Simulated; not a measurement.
# Run report: BN, geometry relaxation

BN (F-43m, 2 atoms in the cell), computed with DFT PBE, scalar-relativistic, plane waves, PAW, no spin polarisation.

The structure derives from a Materials Project entry. Figures and captions count atoms from 1; the log counts them from 0 in places.

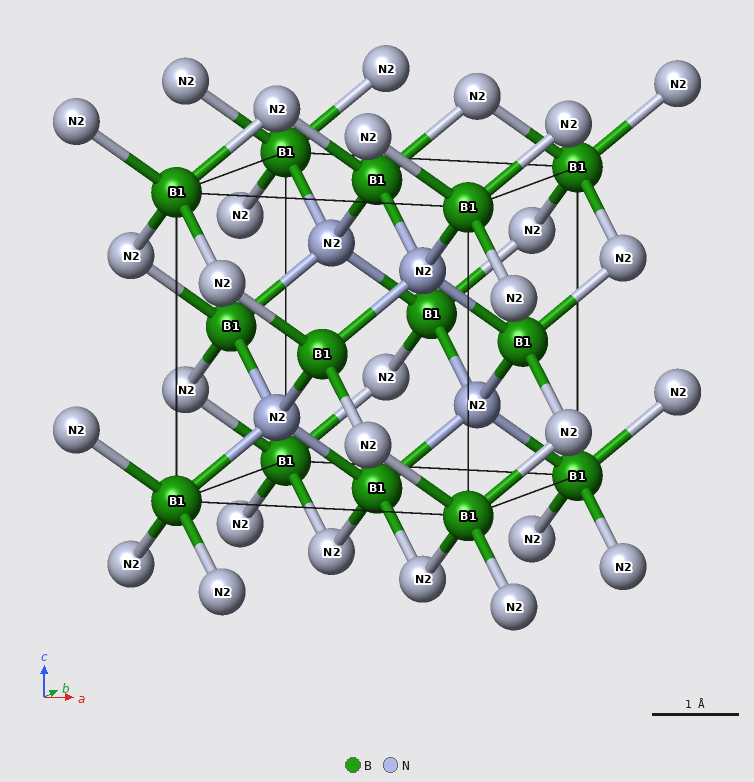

Figure 1. The structure as given in the input (ball-and-stick view of the cell 4 times as large as that of the calculation, set on its symmetry axes, seen slightly off an axis; neighbours outside the cell are drawn fainter; atoms are numbered from 1 in the order of the input). Near neighbours in the crystal (not all of them lie inside the picture): B has 4 N at 1.57 Å; N has 4 B at 1.57 Å.

## Summary

- outcome: converged
- space group (tolerance 0.01 Å): F-43m (216)
- electrons treated: 8
- free energy: −542.2757 eV
- Fermi energy: 13.282 eV
- gap on the k-point mesh: 4.46 eV
- pressure: −0.01 GPa
- final volume: 11.91 Å³
- largest force (length of the vector) at the end: under 0.001 eV/Å
- final cell: a = 2.563 Å, b = 2.563 Å, c = 2.563 Å, α = 60.00°, β = 60.00°, γ = 60.00°
- hardware: 2 threads of Arm Neoverse V1, 24 GiB of memory available, shared host
- wall time: 2.5 s (CPU time 4.6 s)
- peak memory: 0.27 GiB

## The input
```yaml
crystal:
  lattice:
    - [0.0, 1.813001, 1.813001]
    - [1.813001, 0.0, 1.813001]
    - [1.813001, 1.813001, 0.0]
  atoms:
    - { symbol: B, position: [0.0, 0.0, 0.0] }
    - { symbol: "N", position: [0.75, 0.75, 0.75] }
basis:
  ecutwfc: 420
kpoints:
  mp_grid: { grid: [12, 12, 12] }
hamiltonian:
  xc: pbe
scf:
  occupations: { method: gaussian, width: 0.02 }
output:
  forces: true
  stress: true
  eigenvalues: true
  write_density: true
  write_potential: true
  elf: true
  volumetric_format: npy
relax:
  adjacent_minimum: "off"
  f_tol: 0.005
  max_steps: 80
  cell: { stress_tol: 0.05 }
```

Launched with:
```bash
dft run input.yaml --threads 2 --pin off --max-ram 5120MiB --backend cpu --events-out ev --progress --plain --runs-dir out
```

## The program's output
```
Engine: dft, aarch64-unknown-linux-gnu
Pseudopotentials: kind: paw
Pseudopotential: B, paw, valence charge 3, recommended cutoff 420 eV (normal), B.paw
Pseudopotential: N, paw, valence charge 5, recommended cutoff 420 eV (normal), N.paw
Functional definition: PBE
  parameter kappa = 0.804
  parameter beta = 0.06672455060314922
  exchange = pbe_x(kappa = kappa, mu = beta*pi^2/3)
  correlation = pbe_c(beta = beta)
Crystal: 2 atoms, lattice volume = 11.919 Å³
Basis set: ecut = 420 eV, 259 PW (Γ), exchange–correlation on 36×36×36 points (8 copies of the dense FFT grid, shifted against one another)
Bands: 8, of which v1, the nominal top of the filled ones, is band 4 counted from 1 (3 counted from 0)
Symmetry: 24 space group operations
Space group: F-43m (ITA 216), of the structure as read, at distance tolerance 2.3e-5 Å
k-points: 72 of 1728 (time reversal used)
Non-local potential: B, projectors of the file, l = 0: 2, l = 1: 2, l = 2: 1
Non-local potential: N, projectors of the file, l = 0: 2, l = 1: 2, l = 2: 1
PAW form: soft (Blöchl's): semilocal exchange-correlation on the pseudo side does not see the compensation charge
PAW one-centre angular grid: B, 110 points (default); XC on 64 Gauss nodes
PAW one-centre angular grid: N, 110 points (default); XC on 64 Gauss nodes
Initial density: superposition of atomic densities (neutral atoms: chi_scale 0, normalization atom), corrected by the library's trained network
Initial wavefunctions: pseudopotential atomic-orbital guess
Functional: x = pbe(κ = 0.804, μ = 0.2195149727645171), c = pbe(β = 0.06672455060314922)
SCF iter   1: F=—  HF=-542.275554 eV  |F-HF|=—  |Δ(HF+E_count)|=         —  Δρ=1.60e-3  dr2=1.67e-4  ethr=1.77e-3  ⟨swp⟩=4.9  Hψ=3722  notcnv=0
preconditioner: auto → none  [insulator: Δε(μ)=4.466 eV  Ē_g=19.882 eV  σ=0.020 eV  W_gap=1.00  n_scr=0 (ndim 8)  ℏωp=30.4 eV  f_vac=0.000  D(μ)=0.00/eV (n_scr^D=0)  ε∞_Penn≈3.3]
SCF iter   2: F=—  HF=-542.275675 eV  |F-HF|=—  |Δ(HF+E_count)|=   1.21e-4  Δρ=8.34e-4  dr2=2.36e-5  ethr=2.08e-6  ⟨swp⟩=2.1  Hψ=1430  notcnv=0
SCF iter   3: F=—  HF=-542.275717 eV  |F-HF|=—  |Δ(HF+E_count)|=   4.25e-5  Δρ=3.75e-4  dr2=5.67e-6  ethr=2.95e-7  ⟨swp⟩=2.1  Hψ=817  notcnv=0
iter 4 did not close the SCF: its close was put off for the readings that it lacked (scf_convergence_deferred on its scf_iter line)
SCF iter   4: F=-542.275732 eV  HF=-542.275732 eV  |F-HF|=1.51e-8  |Δ(HF+E_count)|=   1.44e-5  Δρ=2.42e-5  dr2=2.25e-8  ethr=7.08e-8  ⟨swp⟩=2.4  Hψ=842  notcnv=0
iter 5 did not close the SCF: its close was put off for the readings that it lacked (scf_convergence_deferred on its scf_iter line)
SCF iter   5: F=-542.275732 eV  HF=-542.275732 eV  |F-HF|=4.78e-9  |Δ(HF+E_count)|=   1.47e-8  Δρ=8.85e-6  dr2=2.43e-9  ethr=2.81e-10  ⟨swp⟩=1.9  Hψ=710  notcnv=0
SCF iter   6: F=-542.275732 eV  HF=-542.275732 eV  |F-HF|=1.35e-11  |Δ(HF+E_count)|=   5.38e-9  Δρ=4.04e-7  dr2=8.34e-12  ethr=3.04e-11  ⟨swp⟩=4.2  Hψ=2558  notcnv=0
SCF 1 converged in 6 iterations: F = -542.275732 eV  dr2 = 8.34e-12
  greatest PAW one-centre occupation: 0.786 electrons in one spin orbital (limit 2), on the N atom at site 1 (counted from 0), in its partial waves of l = 0
relax step   1: F+E_penalty+E_count = -542.27573164 eV  Δ(F+E_penalty+E_count) = +0.000e0 eV  max|allowed force component| = 4.210e-16 eV/Å  Δτ_max = 0.0000 Å  P = -0.410 GPa  Ω = 11.919 Å³  (6 SCF iters, accepted)
Crystal: 2 atoms, lattice volume = 11.911 Å³
Initial density: handed on by an earlier stage of this run
Initial wavefunctions: those handed on with the density
iter 1 solved again at ethr=3.10e-8 eV; its pass at ethr=3.10e-3 eV (dr2=2.48e-6 eV) is discarded
SCF iter   1: F=—  HF=-542.275793 eV  |F-HF|=—  |Δ(HF+E_count)|=         —  Δρ=1.53e-4  dr2=2.41e-6  ethr=3.10e-8  ⟨swp⟩=1.0  Hψ=4089  notcnv=0
preconditioner: auto → none  [insulator: Δε(μ)=4.463 eV  Ē_g=19.889 eV  σ=0.020 eV  W_gap=1.00  n_scr=0 (ndim 8)  ℏωp=30.4 eV  f_vac=0.000  D(μ)=0.00/eV (n_scr^D=0)  ε∞_Penn≈3.3]
SCF iter   2: F=—  HF=-542.275795 eV  |F-HF|=—  |Δ(HF+E_count)|=   2.57e-6  Δρ=5.72e-5  dr2=2.95e-7  ethr=3.01e-8  ⟨swp⟩=2.4  Hψ=863  notcnv=0
SCF iter   3: F=-542.275795 eV  HF=-542.275795 eV  |F-HF|=8.49e-9  |Δ(HF+E_count)|=   5.39e-8  Δρ=1.99e-5  dr2=4.20e-8  ethr=2.50e-9  ⟨swp⟩=8.0  Hψ=3485  notcnv=0
SCF 2 converged in 3 iterations: F = -542.275795 eV  dr2 = 4.20e-8
relax step   2: F+E_penalty+E_count = -542.27579523 eV  Δ(F+E_penalty+E_count) = -6.359e-5 eV  max|allowed force component| = 1.463e-16 eV/Å  Δτ_max = 0.0000 Å  P = -0.171 GPa  Ω = 11.911 Å³  energy of the carried Pulay correction = +5.001e-5 eV  (3 SCF iters, dr2 threshold 2.00e-7 eV, accepted)
Crystal: 2 atoms, lattice volume = 11.906 Å³
iter 1 solved again at ethr=2.18e-8 eV; its pass at ethr=3.10e-3 eV (dr2=1.74e-6 eV) is discarded
SCF iter   1: F=—  HF=-542.275831 eV  |F-HF|=—  |Δ(HF+E_count)|=         —  Δρ=1.27e-4  dr2=1.70e-6  ethr=2.18e-8  ⟨swp⟩=1.0  Hψ=4091  notcnv=0
preconditioner: auto → none  [insulator: Δε(μ)=4.464 eV  Ē_g=19.896 eV  σ=0.020 eV  W_gap=1.00  n_scr=0 (ndim 8)  ℏωp=30.4 eV  f_vac=0.000  D(μ)=0.00/eV (n_scr^D=0)  ε∞_Penn≈3.3]
SCF iter   2: F=—  HF=-542.275834 eV  |F-HF|=—  |Δ(HF+E_count)|=   2.78e-6  Δρ=4.98e-5  dr2=2.18e-7  ethr=2.12e-8  ⟨swp⟩=2.3  Hψ=869  notcnv=0
SCF iter   3: F=-542.275834 eV  HF=-542.275834 eV  |F-HF|=5.27e-9  |Δ(HF+E_count)|=   2.99e-8  Δρ=1.74e-5  dr2=3.19e-8  ethr=9.13e-10  ⟨swp⟩=7.2  Hψ=2672  notcnv=0
SCF 3 converged in 3 iterations: F = -542.275834 eV  dr2 = 3.19e-8
relax step   3: F+E_penalty+E_count = -542.27583376 eV  Δ(F+E_penalty+E_count) = -3.853e-5 eV  max|allowed force component| = 6.592e-17 eV/Å  Δτ_max = 0.0000 Å  P = +0.001 GPa  Ω = 11.906 Å³  energy of the carried Pulay correction = +8.574e-5 eV  (3 SCF iters, dr2 threshold 7.30e-8 eV, accepted)
Initial wavefunctions: pseudopotential atomic-orbital guess (no wavefunctions were taken with the density)
iter 1 solved again at ethr=5.35e-9 eV; its pass at ethr=3.10e-3 eV (dr2=4.28e-7 eV) is discarded
SCF iter   1: F=—  HF=-542.275682 eV  |F-HF|=—  |Δ(HF+E_count)|=         —  Δρ=2.38e-5  dr2=3.24e-8  ethr=5.35e-9  ⟨swp⟩=3.0  Hψ=5556  notcnv=0
preconditioner: auto → none  [insulator: Δε(μ)=4.463 eV  Ē_g=19.896 eV  σ=0.020 eV  W_gap=1.00  n_scr=0 (ndim 8)  ℏωp=30.4 eV  f_vac=0.000  D(μ)=0.00/eV (n_scr^D=0)  ε∞_Penn≈3.3]
SCF iter   2: F=—  HF=-542.275686 eV  |F-HF|=—  |Δ(HF+E_count)|=   3.19e-6  Δρ=1.20e-5  dr2=6.31e-9  ethr=4.04e-10  ⟨swp⟩=1.0  Hψ=576  notcnv=0
SCF iter   3: F=—  HF=-542.275686 eV  |F-HF|=—  |Δ(HF+E_count)|=   3.95e-9  Δρ=3.61e-6  dr2=1.27e-9  ethr=7.89e-11  ⟨swp⟩=2.1  Hψ=867  notcnv=0
SCF iter   4: F=-542.275686 eV  HF=-542.275686 eV  |F-HF|=1.25e-11  |Δ(HF+E_count)|=  2.54e-10  Δρ=4.88e-7  dr2=7.79e-12  ethr=1.00e-12  ⟨swp⟩=4.0  Hψ=2508  notcnv=0
SCF 4 converged in 4 iterations: F = -542.275686 eV  dr2 = 7.79e-12
relax step   4: F+E_penalty+E_count = -542.27568568 eV  Δ(F+E_penalty+E_count) = +1.481e-4 eV  max|allowed force component| = 8.674e-17 eV/Å  Δτ_max = 0.0000 Å  P = -0.011 GPa  Ω = 11.906 Å³  stress off target by 1.07e-2 GPa  SCF on the basis re-selected at this cell (its energy is not comparable with the rows above)  (4 SCF iters)
```

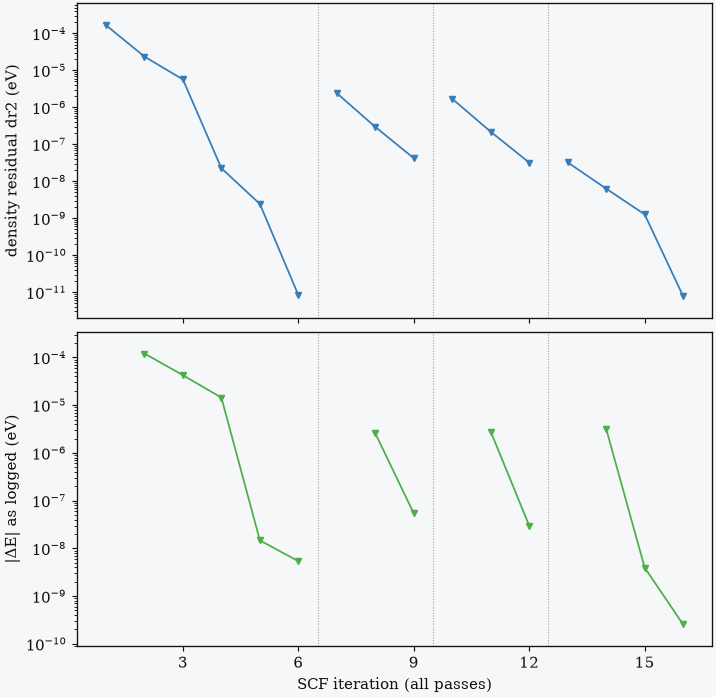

Figure 2. Convergence of the self-consistent field: density residual dr2 and size of the energy change against the SCF iteration. The dotted lines part the SCF passes of the relaxation: geometry steps, rejected trials and re-solves on a re-selected basis. The passes take 6, 3, 3 and 4 iterations.

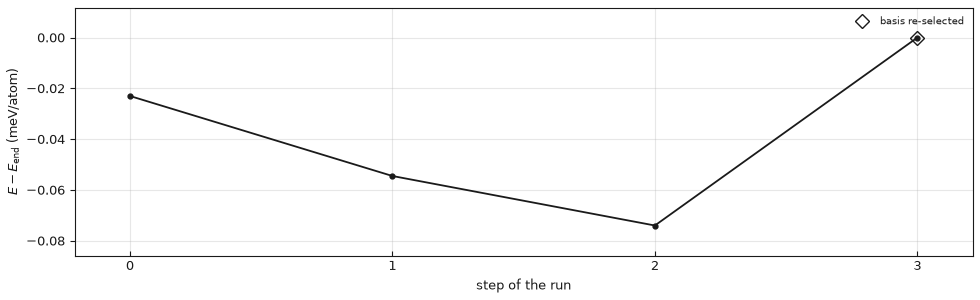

Figure 3. Progress of the relaxation, step by step (the first geometry is step 0 here and step 1 in the log). No atom moves by more than 0.005 Å relative to the cell. The energy falls by 0.1 meV per atom in 2 geometry steps. All forces vanish by symmetry, so only the cell relaxes. The pressure goes from −0.41 to −0.01 GPa. A last SCF at the same geometry on a re-selected plane-wave basis shifts the energy by +0.1 meV per atom.

```
basis re-selected at this cell: Δ(F+E_penalty+E_count) = +1.481e-4 eV, ΔP = -0.012 GPa vs the last step (what re-selecting the basis moved, of the pressure what is left beyond the Pulay correction that the steps carried, after the strain that the cell walked since its last selection, with what the two solves' SCF thresholds leave and, on support functions, any second-order correction that the steps lacked; it is no measure of the basis error at this ecutwfc). This SCF's stress stands 1.07e-2 GPa from its target on what of the cell is left free (relax.cell.stress_tol is 5.00e-2 GPa) and its largest allowed force component is 8.67e-17 eV/Å (relax.f_tol is 5.00e-3 eV/Å): within both
SCF converged after 4 iterations
Free energy (F): -542.275686 eV
Harris-Foulkes:  -542.275686 eV  (|F-HF|=1.25e-11)
Internal energy: -542.275686 eV  (E = F + TS)
E sigma→0 (E₀):  -542.275686 eV
Fermi energy:    13.282127 eV
--- Per-component energies (eV) ---
  E_band       = 25.733815
  E_kinetic    = 185.144070
  E_local      = -176.090775  (includes V_loc(G=0)·N_el)
  E_nonlocal   = 56.514380
  E_hartree    = 49.317004
  E_xc         = -93.330416
  E_vxc        = -116.077805  (∫ρ·V_xc dr)
  E_paw        = -206.404175  (= ΣΔE_a)
  E_vpaw       = -22.390178  (= ΣTr[D̂ρ^β])
  E_aug_tail   = 0.000103  (compensation charges beyond the density's cutoff)
  E_ewald      = -357.425876
  E_smearing   = -0.000000  (= −TS)
  E_closure    = -0.000000  (closes the sum)
  Σ components = -542.275686   (vs F -542.275686, Δ=0.00e0)
--- Forces (eV/Å), atoms counted from 1 ---
  atom   1  B     -0.00000000    -0.00000000     0.00000000
  atom   2  N      0.00000000     0.00000000    -0.00000000
  max |Σ_I F_I| component: 1.60e-16 eV/Å
--- Stress (GPa, compression-positive) ---
       -0.010653      -0.000000      -0.000000
       -0.000000      -0.010653      -0.000000
       -0.000000       0.000000      -0.010653
  P = ⅓ Tr σ = -0.0107 GPa (-0.107 kbar)
--- Band table (eV; the first three rows and the last of 72) ---
  k-point 0: bands = ["-9.0900", "11.0507", "11.0507", "11.0507", "19.8430", "19.8430", "19.8430", "21.2424"]
  k-point 1: bands = ["-8.9220", "10.1444", "10.8722", "10.8722", "20.0355", "20.1142", "20.1142", "21.8179"]
  k-point 2: bands = ["-8.4243", "8.0574", "10.4370", "10.4370", "20.3244", "20.7452", "20.7452", "23.1623"]
  k-point 71: bands = ["-3.2497", "3.4989", "4.1478", "4.6047", "20.6218", "24.2496", "25.5125", "25.5842"]
--- Relaxed structure (3 steps of the walk, 3 accepted, 1 SCFs on fresh bases) ---
  F+E_penalty+E_count = -542.27568568 eV   max|allowed force component| = 8.674e-17 eV/Å   (the final SCF, on the basis selected at the relaxed cell)
  cell:  # Å, volume = 11.9057 Å³
    - [-5.955216063446721e-34, 1.8123485134435728, 1.8123485134435728]
    - [1.8123485134435728, 3.34383789658773e-34, 1.8123485134435728]
    - [1.8123485134435728, 1.8123485134435728, 8.025210951810553e-34]
  atoms:
    - { symbol: B, position: [1.2172054664855165e-34, -2.013921771821491e-34, -2.2352318566370392e-34] }
    - { symbol: N, position: [0.7500000000000001, 0.7500000000000001, 0.7500000000000001] }
```

## Trajectory as extended XYZ (Å, eV, eV/Å), 4 frames, from step=1 to step=4
```
2
Lattice="0.0000 1.8130 1.8130 1.8130 0.0000 1.8130 1.8130 1.8130 0.0000" Properties=species:S:1:pos:R:3:forces:R:3 step=1 energy=-542.27573 pressure_GPa=-0.41
B     0.0000    0.0000    0.0000    0.0000   0.0000   0.0000
N     2.7195    2.7195    2.7195    0.0000   0.0000   0.0000
2
Lattice="0.0000 1.8126 1.8126 1.8126 0.0000 1.8126 1.8126 1.8126 0.0000" Properties=species:S:1:pos:R:3:forces:R:3 step=2 energy=-542.27580 pressure_GPa=-0.17
B     0.0000    0.0000    0.0000    0.0000   0.0000   0.0000
N     2.7189    2.7189    2.7189    0.0000   0.0000   0.0000
2
Lattice="0.0000 1.8123 1.8123 1.8123 0.0000 1.8123 1.8123 1.8123 0.0000" Properties=species:S:1:pos:R:3:forces:R:3 step=3 energy=-542.27583 pressure_GPa=0.00
B     0.0000    0.0000    0.0000    0.0000   0.0000   0.0000
N     2.7185    2.7185    2.7185    0.0000   0.0000   0.0000
2
Lattice="0.0000 1.8123 1.8123 1.8123 0.0000 1.8123 1.8123 1.8123 0.0000" Properties=species:S:1:pos:R:3:forces:R:3 step=4 energy=-542.27569 pressure_GPa=-0.01
B     0.0000    0.0000    0.0000    0.0000   0.0000   0.0000
N     2.7185    2.7185    2.7185    0.0000   0.0000   0.0000
```

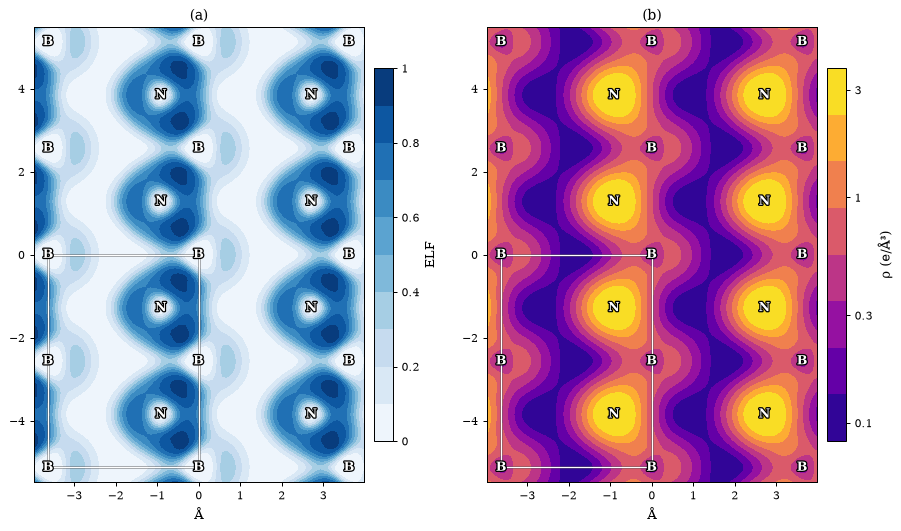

Figure 4. (a) ELF; (b) valence charge density (pseudo) on the (011) plane of the conventional cell. Atoms in the plane: B and N. B–N (1.57 Å): the density is about 1.4 e/Å³ at the midpoint; the ELF peaks at about 0.95 between the atoms (a polar covalent bond). Away from the nuclei the density in this plane falls to 0.08 e/Å³ at its lowest. Core electrons are frozen (PAW), so the fields are smoothed inside the atomic spheres.
